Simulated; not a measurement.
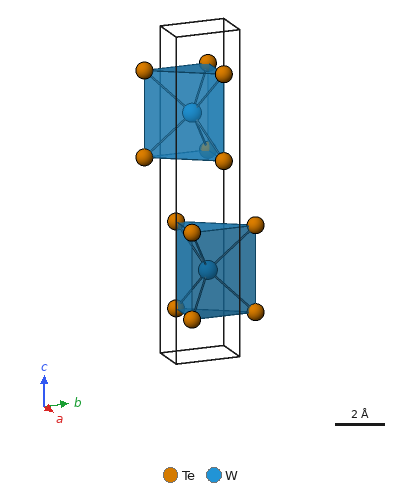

The structure as given in the input (polyhedral view of the cell of the calculation, seen slightly off an axis; polyhedra are completed across the faces of the cell).

**Geometry relaxation, with input and output: WTe2**

WTe2 (P6₃/mmc, 6 atoms in the cell), computed with DFT, PBE, dispersion d3bj, plane waves, PAW, no spin polarisation.

The structure derives from a Materials Project entry. Some settings of this run were made unusual or wrong on purpose.

## Output
```
The last accepted step is kept in [file] (removed where the run ends without a failure and the disk answers)
Engine: dft, aarch64-unknown-linux-gnu
Pseudopotentials: kind: paw
Pseudopotential: Te, paw, valence charge 16, recommended cutoff 420 eV (normal), Te.paw
Pseudopotential: W, paw, valence charge 14, recommended cutoff 420 eV (normal), W.paw
Functional definition: PBE
  parameter kappa = 0.804
  parameter beta = 0.06672455060314922
  exchange = pbe_x(kappa = kappa, mu = beta*pi^2/3)
  correlation = pbe_c(beta = beta)
Crystal: 6 atoms, lattice volume = 145.786 Å³
Basis set: ecut = 420 eV, 2835 PW (Γ), exchange–correlation on 48×48×192 points (8 copies of the dense FFT grid, shifted against one another)
Bands: 56, of which v1, the nominal top of the filled ones, is band 46 counted from 1 (45 counted from 0)
Symmetry: 24 space group operations
Space group: P63/mmc (ITA 194), of the structure as read, at distance tolerance 5.3e-5 Å
k-points: 38 of 288
Non-local potential: Te, projectors of the file, l = 0: 2, l = 1: 2, l = 2: 2, l = 3: 2
Non-local potential: W, projectors of the file, l = 0: 3, l = 1: 2, l = 2: 2, l = 3: 1
PAW form: soft (Blöchl's): semilocal exchange-correlation on the pseudo side does not see the compensation charge
PAW one-centre angular grid: Te, 590 points (default); XC on 64 Gauss nodes
PAW one-centre angular grid: W, 590 points (default); XC on 64 Gauss nodes
Initial density: superposition of atomic densities (neutral atoms: chi_scale 0, normalization atom), corrected by the library's trained network
Initial wavefunctions: pseudopotential atomic-orbital guess
Functional: x = pbe(κ = 0.804, μ = 0.2195149727645171), c = pbe(β = 0.06672455060314922)
SCF iter   1: F=—  HF=-48692.996465 eV  |F-HF|=—  |Δ(HF+E_count)|=         —  Δρ=4.04e-3  dr2=8.57e-3  ethr=1.77e-3  ⟨swp⟩=7.5  Hψ=9483  notcnv=0  defer=3
preconditioner: auto → Resta (q_TF=auto, 2.527 Å⁻¹)  ε∞=6.6  [insulator: Δε(μ)=0.770 eV  Ē_g=7.803 eV  σ=0.020 eV  W_gap=1.00  n_scr=52 (ndim 8)  ℏωp=18.5 eV  f_vac=0.013  D(μ)=0.00/eV (n_scr^D=0)  ε∞_Penn≈6.6]
SCF iter   2: F=—  HF=-48693.003963 eV  |F-HF|=—  |Δ(HF+E_count)|=   7.50e-3  Δρ=2.35e-3  dr2=2.59e-3  ethr=9.32e-6  ⟨swp⟩=2.0  Hψ=4464  notcnv=0  defer=111
SCF iter   3: F=—  HF=-48693.008016 eV  |F-HF|=—  |Δ(HF+E_count)|=   4.05e-3  Δρ=7.93e-4  dr2=1.25e-3  ethr=2.81e-6  ⟨swp⟩=2.0  Hψ=2915  notcnv=0  defer=111
SCF iter   4: F=—  HF=-48693.008315 eV  |F-HF|=—  |Δ(HF+E_count)|=   2.99e-4  Δρ=1.08e-4  dr2=2.00e-5  ethr=1.36e-6  ⟨swp⟩=2.0  Hψ=2533  notcnv=0  defer=111
SCF iter   5: F=—  HF=-48693.008330 eV  |F-HF|=—  |Δ(HF+E_count)|=   1.49e-5  Δρ=4.39e-5  dr2=3.86e-6  ethr=2.17e-8  ⟨swp⟩=2.0  Hψ=2695  notcnv=0  defer=111
SCF iter   6: F=—  HF=-48693.008323 eV  |F-HF|=—  |Δ(HF+E_count)|=   7.15e-6  Δρ=1.24e-5  dr2=2.81e-7  ethr=4.19e-9  ⟨swp⟩=2.0  Hψ=2698  notcnv=0  defer=111
SCF iter   7: F=—  HF=-48693.008323 eV  |F-HF|=—  |Δ(HF+E_count)|=   1.08e-7  Δρ=4.20e-6  dr2=3.39e-8  ethr=3.06e-10  ⟨swp⟩=2.9  Hψ=3720  notcnv=0  defer=111
SCF iter   8: F=—  HF=-48693.008323 eV  |F-HF|=—  |Δ(HF+E_count)|=   1.27e-8  Δρ=7.25e-7  dr2=1.64e-9  ethr=3.68e-11  ⟨swp⟩=2.0  Hψ=3157  notcnv=0  defer=111
SCF iter   9: F=—  HF=-48693.008323 eV  |F-HF|=—  |Δ(HF+E_count)|=  3.64e-10  Δρ=1.87e-7  dr2=2.43e-10  ethr=1.78e-12  ⟨swp⟩=2.1  Hψ=2669  notcnv=0  defer=111
SCF iter  10: F=—  HF=-48693.008323 eV  |F-HF|=—  |Δ(HF+E_count)|=  2.91e-11  Δρ=4.25e-8  dr2=5.57e-12  ethr=2.64e-13 (applied; sched 1.00e-12)  ⟨swp⟩=2.0  Hψ=2548  notcnv=0  defer=111
SCF iter  11: F=—  HF=-48693.008323 eV  |F-HF|=—  |Δ(HF+E_count)|=  1.46e-11  Δρ=1.12e-8  dr2=2.06e-13  ethr=6.05e-15 (applied; sched 1.00e-12)  ⟨swp⟩=2.0  Hψ=3460  notcnv=0  defer=111
SCF iter  12: F=—  HF=-48693.008323 eV  |F-HF|=—  |Δ(HF+E_count)|=  2.18e-11  Δρ=3.32e-9  dr2=2.70e-14  ethr=2.24e-16 (applied; sched 1.00e-12)  ⟨swp⟩=2.0  Hψ=3463  notcnv=0  defer=111
SCF iter  13: F=-48693.008323 eV  HF=-48693.008323 eV  |F-HF|=1.46e-11  |Δ(HF+E_count)|=  1.46e-11  Δρ=8.03e-10  dr2=1.70e-15  ethr=1.00e-12  ⟨swp⟩=9.3  Hψ=6582  notcnv=0
SCF 1 converged in 13 iterations: F = -48693.008323 eV  dr2 = 1.70e-15
  greatest PAW one-centre occupation: 0.999 electrons in one spin orbital (limit 2), on the W atom at site 5 (counted from 0), in its partial waves of l = 0
relax step   1: F+E_penalty+E_count = -48693.00832292 eV  Δ(F+E_penalty+E_count) = +0.000e0 eV  max|allowed force component| = 7.189e-4 eV/Å  Δτ_max = 0.0000 Å  P = -0.004 GPa  Ω = 145.786 Å³  (13 SCF iters, accepted)
Initial density: handed on by an earlier stage of this run
Initial wavefunctions: pseudopotential atomic-orbital guess (no wavefunctions were taken with the density)
iter 1 solved again at ethr=7.95e-8 eV; its pass at ethr=3.10e-3 eV (dr2=7.31e-5 eV) is discarded
SCF iter   1: F=—  HF=-48693.008343 eV  |F-HF|=—  |Δ(HF+E_count)|=         —  Δρ=5.46e-7  dr2=3.51e-10  ethr=7.95e-8  ⟨swp⟩=3.9  Hψ=14871  notcnv=0
eigensolver tolerance schedule: the retry pair's looser diagonalisation over-reported the residual by 208538.09 of it (diagonalisation noise at an unbounded share of the residual, at the tolerance the schedule requests for it); recorded, not acted on — ethr = c·dr2/N_el stays at c = 1.0e-1
preconditioner: auto → Resta (q_TF=auto, 2.527 Å⁻¹)  ε∞=6.6  [insulator: Δε(μ)=0.771 eV  Ē_g=7.802 eV  σ=0.020 eV  W_gap=1.00  n_scr=52 (ndim 8)  ℏωp=18.5 eV  f_vac=0.010  D(μ)=0.00/eV (n_scr^D=0)  ε∞_Penn≈6.6]
SCF iter   2: F=—  HF=-48693.008323 eV  |F-HF|=—  |Δ(HF+E_count)|=   1.97e-5  Δρ=2.70e-7  dr2=1.19e-10  ethr=3.81e-13 (applied; sched 1.00e-12)  ⟨swp⟩=4.8  Hψ=6438  notcnv=0
SCF iter   3: F=—  HF=-48693.008323 eV  |F-HF|=—  |Δ(HF+E_count)|=  7.28e-12  Δρ=1.69e-7  dr2=3.68e-11  ethr=1.30e-13 (applied; sched 1.00e-12)  ⟨swp⟩=1.1  Hψ=2130  notcnv=0
SCF iter   4: F=—  HF=-48693.008323 eV  |F-HF|=—  |Δ(HF+E_count)|=    0.00e0  Δρ=1.23e-7  dr2=1.85e-11  ethr=4.00e-14 (applied; sched 1.00e-12)  ⟨swp⟩=1.0  Hψ=2130  notcnv=0
SCF iter   5: F=—  HF=-48693.008323 eV  |F-HF|=—  |Δ(HF+E_count)|=    0.00e0  Δρ=8.39e-8  dr2=8.21e-12  ethr=2.01e-14 (applied; sched 1.00e-12)  ⟨swp⟩=1.0  Hψ=2128  notcnv=0
SCF iter   6: F=—  HF=-48693.008323 eV  |F-HF|=—  |Δ(HF+E_count)|=    0.00e0  Δρ=6.82e-8  dr2=5.41e-12  ethr=8.93e-15 (applied; sched 1.00e-12)  ⟨swp⟩=1.0  Hψ=2128  notcnv=0
SCF iter   7: F=—  HF=-48693.008323 eV  |F-HF|=—  |Δ(HF+E_count)|=    0.00e0  Δρ=3.56e-8  dr2=1.53e-12  ethr=5.88e-15 (applied; sched 1.00e-12)  ⟨swp⟩=1.0  Hψ=2130  notcnv=0
SCF iter   8: F=—  HF=-48693.008323 eV  |F-HF|=—  |Δ(HF+E_count)|=  7.28e-12  Δρ=3.96e-8  dr2=1.83e-12  ethr=1.66e-15 (applied; sched 1.00e-12)  ⟨swp⟩=1.1  Hψ=2130  notcnv=0
SCF iter   9: F=—  HF=-48693.008323 eV  |F-HF|=—  |Δ(HF+E_count)|=  1.46e-11  Δρ=2.64e-8  dr2=8.25e-13  ethr=1.99e-15 (applied; sched 1.00e-12)  ⟨swp⟩=1.0  Hψ=2128  notcnv=0
SCF iter  10: F=-48693.008323 eV  HF=-48693.008323 eV  |F-HF|=2.18e-11  |Δ(HF+E_count)|=  1.46e-11  Δρ=4.30e-10  dr2=4.48e-16  ethr=1.00e-12  ⟨swp⟩=3.0  Hψ=7859  notcnv=0
SCF 2 converged in 10 iterations: F = -48693.008323 eV  dr2 = 4.48e-16
relax step   2: F+E_penalty+E_count = -48693.00832292 eV  Δ(F+E_penalty+E_count) = -3.638e-11 eV  max|allowed force component| = 7.188e-4 eV/Å  Δτ_max = 0.0000 Å  P = -0.004 GPa  Ω = 145.786 Å³  stress off target by 1.07e-2 GPa  SCF on the basis re-selected at this cell (its energy is not comparable with the rows above)  (10 SCF iters)
```

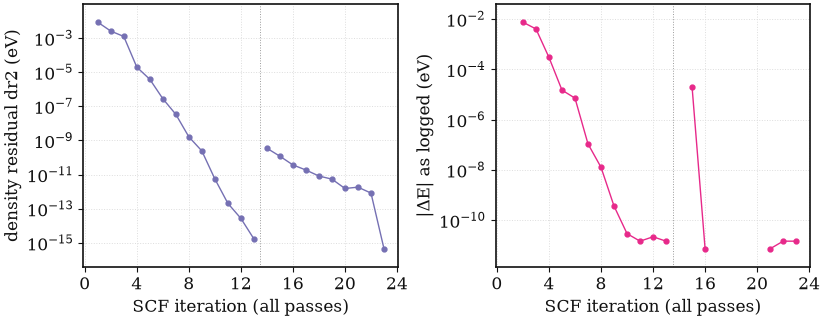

Convergence of the self-consistent field: density residual dr2 and size of the energy change against the SCF iteration. The dotted lines part the SCF passes of the relaxation: geometry steps, rejected trials and re-solves on a re-selected basis. The passes take 13 and 10 iterations.

```
basis re-selected at this cell: Δ(F+E_penalty+E_count) = -3.638e-11 eV, ΔP = -0.000 GPa vs the last step (what re-selecting the basis moved, of the pressure what is left beyond the Pulay correction that the steps carried, after the strain that the cell walked since its last selection, with what the two solves' SCF thresholds leave and, on support functions, any second-order correction that the steps lacked; it is no measure of the basis error at this ecutwfc). This SCF's stress stands 1.07e-2 GPa from its target on what of the cell is left free (relax.cell.stress_tol is 5.00e-2 GPa) and its largest allowed force component is 7.19e-4 eV/Å (relax.f_tol is 5.00e-3 eV/Å): within both
SCF converged after 10 iterations
Free energy (F): -48693.008323 eV
Harris-Foulkes:  -48693.008323 eV  (|F-HF|=2.18e-11)
Internal energy: -48693.008323 eV  (E = F + TS)
E sigma→0 (E₀):  -48693.008323 eV
Fermi energy:    13.883816 eV
--- Per-component energies (eV) ---
  E_band       = -1158.035713
  E_kinetic    = 1628.702765
  E_local      = -6547.237342  (includes V_loc(G=0)·N_el)
  E_nonlocal   = -1236.542284
  E_hartree    = 3833.944858
  E_xc         = -1033.049545
  E_vxc        = -897.173006  (∫ρ·V_xc dr)
  E_paw        = -35776.951544  (= ΣΔE_a)
  E_vpaw       = -1773.674799  (= ΣTr[D̂ρ^β])
  E_aug_tail   = -0.000763  (compensation charges beyond the density's cutoff)
  E_ewald      = -9558.585000
  E_disp       = -3.289469  (pairwise vdW)
  E_smearing   = -0.000000  (= −TS)
  E_closure    = 0.000000  (closes the sum)
  Σ components = -48693.008323   (vs F -48693.008323, Δ=0.00e0)
--- Forces (eV/Å), atoms counted from 1 ---
  atom   1  Te     0.00000000     0.00000000     0.00071885
  atom   2  Te    -0.00000000    -0.00000000    -0.00071885
  atom   3  Te    -0.00000000    -0.00000000     0.00071885
  atom   4  Te     0.00000000     0.00000000    -0.00071885
  atom   5  W     -0.00000000     0.00000000     0.00000000
  atom   6  W      0.00000000    -0.00000000    -0.00000000
  max |Σ_I F_I| component: 3.47e-18 eV/Å
--- Stress (GPa, compression-positive) ---
       -0.001369       0.000000      -0.000000
        0.000000      -0.001369      -0.000000
       -0.000000      -0.000000      -0.010659
  P = ⅓ Tr σ = -0.0045 GPa (-0.045 kbar)
--- Band table (eV; the first three rows and the last of 38) ---
  k-point 0: bands = ["-60.4789", "-60.4789", "-24.7592", "-24.7592", "-24.7136", "-24.7136", "-24.7136", "-24.7136", "-23.3219", "-23.3219", "-23.3214", "-23.3214", "-23.3098", "-23.3098", "-23.3096", "-23.3096", "-23.2670", "-23.2670", "-23.2644", "-23.2644", "-23.2604", "-23.2584", "-23.2523", "-23.2523", "-23.2521", "-23.2504", "-23.2504", "-23.2502", "-0.0726", "0.3083", "0.9281", "1.5796", "6.7892", "8.3243", "9.9104", "11.5713", "11.5713", "11.5947", "11.5947", "12.2858", "12.4794", "12.4794", "12.5377", "12.5377", "13.0770", "13.4685", "16.4288", "16.4288", "16.5887", "16.5887", "16.5937", "16.5937", "16.9453", "16.9453", "18.5824", "19.3023"]
  k-point 1: bands = ["-60.4789", "-60.4789", "-24.7592", "-24.7592", "-24.7136", "-24.7136", "-24.7136", "-24.7136", "-23.3216", "-23.3216", "-23.3216", "-23.3216", "-23.3097", "-23.3097", "-23.3097", "-23.3097", "-23.2658", "-23.2658", "-23.2658", "-23.2658", "-23.2595", "-23.2595", "-23.2513", "-23.2513", "-23.2513", "-23.2513", "-23.2510", "-23.2510", "0.0713", "0.0713", "1.2928", "1.2928", "7.3839", "7.3839", "11.1473", "11.1473", "11.5827", "11.5827", "11.5827", "11.5827", "12.5087", "12.5087", "12.5087", "12.5087", "13.3747", "13.3747", "16.4586", "16.4586", "16.4586", "16.4586", "16.8185", "16.8185", "16.8185", "16.8185", "19.0364", "19.0364"]
  k-point 2: bands = ["-60.4787", "-60.4787", "-24.7606", "-24.7606", "-24.7204", "-24.7204", "-24.7157", "-24.7157", "-23.3204", "-23.3204", "-23.3200", "-23.3199", "-23.3105", "-23.3104", "-23.3089", "-23.3087", "-23.2672", "-23.2657", "-23.2645", "-23.2633", "-23.2595", "-23.2589", "-23.2520", "-23.2517", "-23.2513", "-23.2513", "-23.2497", "-23.2494", "0.0334", "0.4139", "1.0043", "1.6443", "6.9130", "8.4440", "9.8767", "11.2869", "11.3281", "11.6534", "11.6867", "12.0556", "12.3210", "12.3228", "12.3903", "12.4559", "13.2456", "13.3463", "16.1191", "16.1947", "16.2397", "16.3308", "16.3569", "16.4971", "16.7498", "16.7625", "19.0774", "19.7502"]
  k-point 37: bands = ["-60.4746", "-60.4746", "-24.7951", "-24.7951", "-24.7821", "-24.7821", "-24.7813", "-24.7813", "-23.3097", "-23.3097", "-23.3084", "-23.3084", "-23.3060", "-23.3060", "-23.2953", "-23.2953", "-23.2724", "-23.2724", "-23.2722", "-23.2722", "-23.2399", "-23.2399", "-23.2395", "-23.2395", "-23.2376", "-23.2376", "-23.2308", "-23.2308", "2.7536", "2.7536", "2.9425", "2.9425", "8.1663", "8.1663", "8.4048", "8.4048", "9.1651", "9.1651", "9.4568", "9.4568", "10.5584", "10.5584", "11.2419", "11.2419", "13.2645", "13.2645", "14.5697", "14.5697", "15.2315", "15.2315", "16.2131", "16.2131", "17.0756", "17.0756", "18.4897", "18.4897"]
--- Relaxed structure (1 steps of the walk, 1 accepted, 1 SCFs on fresh bases) ---
  F+E_penalty+E_count = -48693.00832292 eV   max|allowed force component| = 7.188e-4 eV/Å   (the final SCF, on the basis selected at the relaxed cell)
  cell:  # Å, volume = 145.7864 Å³
    - [3.499898403610276, 0.0, 0.0]
    - [-1.749949201805138, 3.031000928191101, 0.0]
    - [0.0, 0.0, 13.7428122701]
  atoms:
    - { symbol: Te, position: [0.3333333333333333, 0.6666666666666666, 0.8828370349000002] }
    - { symbol: Te, position: [0.6666666666666667, 0.3333333333333333, 0.11716296510000003] }
    - { symbol: Te, position: [0.6666666666666667, 0.3333333333333333, 0.38283703490000004] }
    - { symbol: Te, position: [0.3333333333333333, 0.6666666666666666, 0.6171629651000002] }
    - { symbol: W, position: [0.3333333333333333, 0.6666666666666666, 0.25000000000000006] }
    - { symbol: W, position: [0.6666666666666667, 0.3333333333333333, 0.7500000000000001] }
```

## Trajectory as extended XYZ (Å, eV, eV/Å), 2 frames, from step=1 to step=2
```
6
Lattice="3.4999 0.0000 0.0000 -1.7499 3.0310 0.0000 0.0000 0.0000 13.7428" Properties=species:S:1:pos:R:3:forces:R:3 step=1 energy=-48693.00832 pressure_GPa=-0.00
Te    0.0000    2.0207   12.1327    0.0000   0.0000   0.0007
Te    1.7499    1.0103    1.6101    0.0000   0.0000  -0.0007
Te    1.7499    1.0103    5.2613    0.0000   0.0000   0.0007
Te    0.0000    2.0207    8.4816    0.0000   0.0000  -0.0007
W     0.0000    2.0207    3.4357    0.0000   0.0000   0.0000
W     1.7499    1.0103   10.3071    0.0000   0.0000   0.0000
6
Lattice="3.4999 0.0000 0.0000 -1.7499 3.0310 0.0000 0.0000 0.0000 13.7428" Properties=species:S:1:pos:R:3:forces:R:3 step=2 energy=-48693.00832 pressure_GPa=-0.00
Te    0.0000    2.0207   12.1327    0.0000   0.0000   0.0007
Te    1.7499    1.0103    1.6101    0.0000   0.0000  -0.0007
Te    1.7499    1.0103    5.2613    0.0000   0.0000   0.0007
Te    0.0000    2.0207    8.4816    0.0000   0.0000  -0.0007
W     0.0000    2.0207    3.4357    0.0000   0.0000   0.0000
W     1.7499    1.0103   10.3071    0.0000   0.0000   0.0000
```

The run was set up as follows.

## The input
```yaml
crystal:
  lattice:
    - [3.4998984036, 0.0, 0.0]
    - [-1.7499492018, 3.0310009282, 0.0]
    - [0.0, 0.0, 13.7428122701]
  atoms:
    - { symbol: Te, position: [0.3333333333, 0.6666666667, 0.8828370349] }
    - { symbol: Te, position: [0.6666666667, 0.3333333333, 0.1171629651] }
    - { symbol: Te, position: [0.6666666667, 0.3333333333, 0.3828370349] }
    - { symbol: Te, position: [0.3333333333, 0.6666666667, 0.6171629651] }
    - { symbol: W, position: [0.3333333333, 0.6666666667, 0.25] }
    - { symbol: W, position: [0.6666666667, 0.3333333333, 0.75] }
basis:
  ecutwfc: 420
kpoints:
  mp_grid: { grid: [12, 12, 2] }
hamiltonian:
  xc: pbe
  dispersion: d3bj
scf:
  occupations: { method: gaussian, width: 0.02 }
  convergence: { dr2_threshold: 1.0e-14 }
  max_iter: 80
output:
  forces: true
  eigenvalues: true
  stress: true
relax:
  adjacent_minimum: "off"
  f_tol: 0.005
  max_steps: 80
  cell: { stress_tol: 0.05 }
```

Run as:
```bash
dft run input.yaml --threads 1 --pin off --max-ram 2560MiB --backend cpu --events-out ev --progress --plain --runs-dir out
```

## Outcome

```tsv
quantity	value
outcome	converged
space group (tolerance 0.01 Å)	P6₃/mmc (194)
electrons treated	92
free energy	−48693.0083 eV
Fermi energy	13.884 eV
gap on the k-point mesh	0.77 eV
pressure	0.00 GPa
final volume	145.79 Å³
largest force (length of the vector) at the end	0.001 eV/Å
final cell	a = 3.500 Å, b = 3.500 Å, c = 13.743 Å, α = 90.00°, β = 90.00°, γ = 120.00°
hardware	1 thread of Arm Neoverse V2, 24 GiB of memory available, shared host
wall time	38 s
peak memory	0.53 GiB
```

## Remarks

This input holds a deliberate fault: an extremely tight threshold (`scf.convergence.dr2_threshold`). The threshold was met all the same, at the cost of more iterations.
